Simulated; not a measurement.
## NaLaS2: an electron-density study

Space group R-3m. The cell comes from a database of computed structures, not from a measurement.

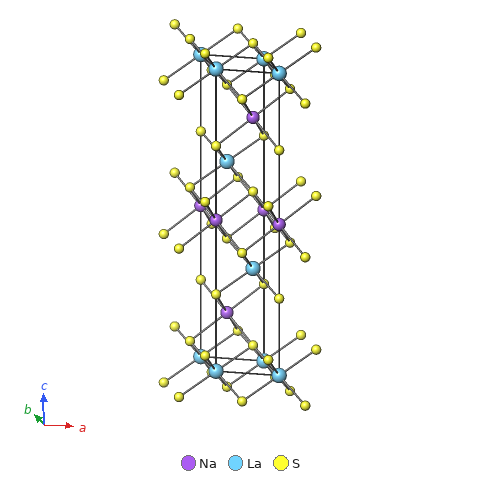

The conventional cell.

The calculation's input:

```
crystal:
  lattice:
    - [-2.1085211027, 3.6520656788, 0.0]
    - [-4.2170422054, 0.0, 0.0]
    - [-2.1085211027, 1.2173552263, 6.6171558455]
  atoms:
    - { symbol: Na, position: [0.5, 0.5, 0.5] }
    - { symbol: La, position: [0.0, 0.0, 0.0] }
    - { symbol: S, position: [0.25436809, 0.25436809, 0.23689573] }
    - { symbol: S, position: [0.74563191, 0.74563191, 0.76310427] }
basis:
  ecutwfc: 420
  fft_grid_basis: typed
kpoints:
  mp_grid: { grid: [9, 9, 8] }
hamiltonian:
  xc: pbe
  pseudopotentials: { kind: paw }
scf:
  occupations: { method: gaussian, width: 0.05 }
output:
  forces: true
  stress: true
  eigenvalues: true
  bader: true
  write_density: true
  volumetric_format: npy
  elf: true
```

Run with:

```sh
dft run input.yaml --threads 1 --pin off --max-ram 2560MiB --backend cpu --events-out ev --progress --plain --runs-dir out
```

The picture shows the conventional cell (a = 4.22 Å, b = 4.22 Å, c = 19.85 Å, α = 90.00°, β = 90.00°, γ = 120.00°).

All numbers below come from DFT PBE, scalar-relativistic, plane waves, PAW.

Core electrons are frozen (PAW), so the maps are meaningful between the atoms, not at the nuclei.

### 1. Bonding charge

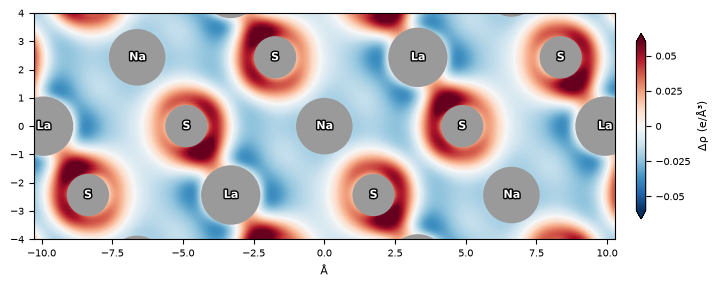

Density of the crystal less the sum of free-atom densities: a map on the (110) plane of the conventional cell, with grey discs over the atomic cores. Cores are masked to 1.0 Å (Na), 1.0 Å (La) and 0.7 Å (S).

Read the map: where is density gained and where lost?

La–S (2.90 Å): Δρ is +0.05 e/Å³ at the midpoint. Na–S (2.99 Å): Δρ is +0.010 e/Å³ at the midpoint, so little or no bond charge builds up halfway. Over the whole cell, outside the masked cores, the largest gain, 0.08 e/Å³, lies 1.0 Å from a sulfur nucleus, and the largest loss, 0.04 e/Å³, lies 1.4 Å from a lanthanum nucleus. In all about 0.23 e an atom is rearranged against the free atoms. Bader charges: Na +0.85, La +1.83 and S −1.34 e.

### 2. States by energy

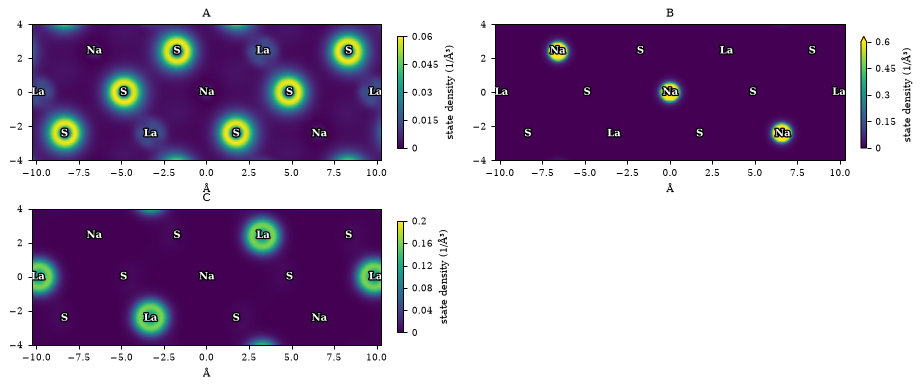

NaLaS2: densities of the states in three energy windows, on the (110) plane of the conventional cell.

The windows, about the valence-band maximum, are −22.19 to −22.12 eV, −15.2 to −14.5 eV and −2.5 to 0.0 eV. Which panel shows which?

Panel A: −2.5 to 0.0 eV, the whole upper valence band, mainly S 3p (80 %) and La 5d (10 %).
Panel B: −22.19 to −22.12 eV, a separate group of bands (semicore or deep states), mainly Na 2p (over 95 %).
Panel C: −15.2 to −14.5 eV, a separate group of bands (semicore or deep states), mainly La 5p (95 %).
The characters are Löwdin shares on a minimal set of atomic orbitals.

### 3. Moving an atom

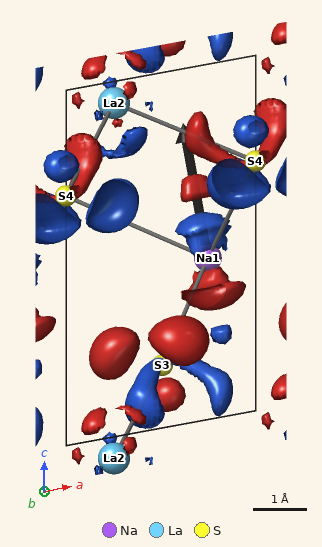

Na1 was moved by 0.10 Å roughly along [−1 0 2] in the axes of the cell drawn (arrow, not to scale). Change of the density less the rigid motion of the neutral atom's own density: blue surfaces at +0.001 and red ones at −0.001 e/Å³, in the cell of the calculation (origin moved) seen along the b axis.

Describe the electronic response.

About 0.02 e is rearranged in the cell. Outside the cores the largest gain lies at the edge of the masked core of S, and the largest loss, 0.002 e/Å³, lies 0.9 Å from a sulfur nucleus.

How much does the computed force on the atom change?

The force on it changes by 0.21 eV/Å along the move, against it: a stiffness of about 2.1 eV/Å² for this sublattice shift.

### 4. Change of volume

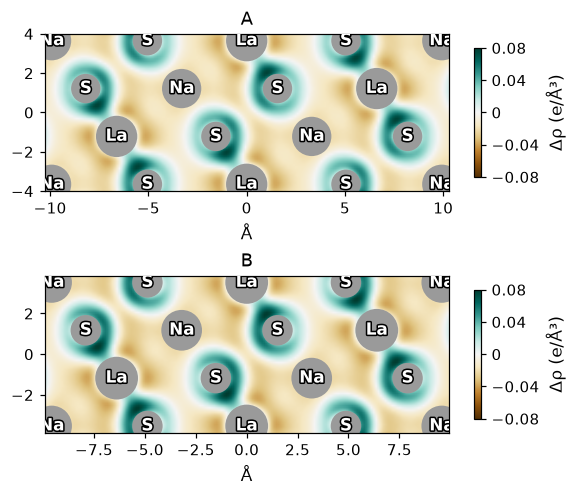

NaLaS2: deformation density on the (110) plane of the conventional cell at two volumes, with the same fractional coordinates and one colour scale. Grey discs cover the cores. Panel B has 90 % of the volume of panel A.

How do bonds, bonding charge and pressure respond to this change of volume?

From A to B, La–S goes from 2.90 to 2.80 Å, and Δρ at its midpoint from +0.047 to +0.051 e/Å³.
- From A to B, Na–S goes from 2.99 to 2.89 Å, and Δρ at its midpoint from +0.010 to +0.012 e/Å³.
- The pressure is 0.4 GPa in A and 7.8 GPa in B.
- Bader charges in A: Na +0.85, La +1.83 and S −1.34 e; in B: Na +0.84, La +1.78 and S −1.31 e.
- The rearranged charge is 0.23 e an atom in A and 0.23 e in B.
- The scaled cell isn't relaxed: forces reach 0.6 eV/Å.

### 5. Holes and electrons

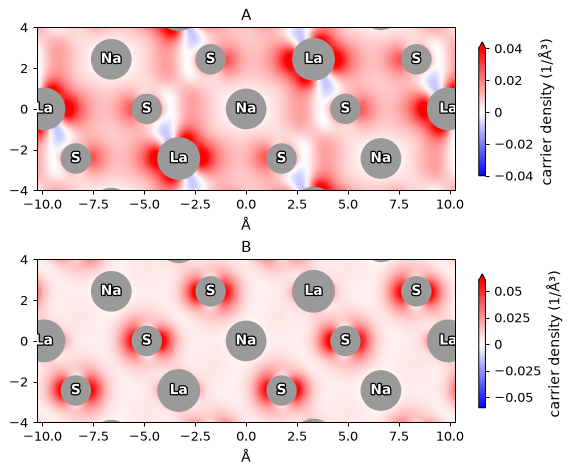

NaLaS2, doped once with holes and once with electrons (0.25 e in the calculation's cell of 4 atoms, uniform background, atoms fixed). Each panel shows the carrier's density (positive where it sits) on the (110) plane of the conventional cell; grey discs cover the cores. Cores are masked to 1.0 Å (Na), 1.0 Å (La) and 0.7 Å (S). This is very heavy doping.

Which panel shows the hole and which the electron?

A is the electron: outside the cores it is densest 1.2 Å from a lanthanum nucleus; it divides as S about 65 %, La about 30 % and Na little. B is the hole: outside the cores it is densest 0.9 Å from a sulfur nucleus; it divides as S about 80 %, La about 15 % and Na little. Shares are sums over atomic cells sized by the Bader volumes, which fill 10 % (Na), 20 % (La) and 70 % (S) of the cell, so only an excess over these marks a preference; they are shares of the net change, screening included, and the band-edge orbitals themselves can be more concentrated.

### 6. Putting it together

The hole favours S (80 % of it on 70 % of the volume), in line with the top of the valence band, which is mainly S 3p. The electron favours La (30 % of it on 20 % of the volume), in line with the bottom of the conduction band, which is mainly La 5d. A carrier enters the states at the band edge, and screening then spreads part of it over the cell. The two pressures give a mean stiffness −ΔP/Δln V of about 70 GPa over this range, with the atoms held at their fractional positions.

Time and hardware: 6 timed runs behind this (inputs of 4 atoms) took 26 to 56 s of wall time each (median 45 s), on one thread of Arm Neoverse V1. The hosts were shared with other jobs. The program was a development build.
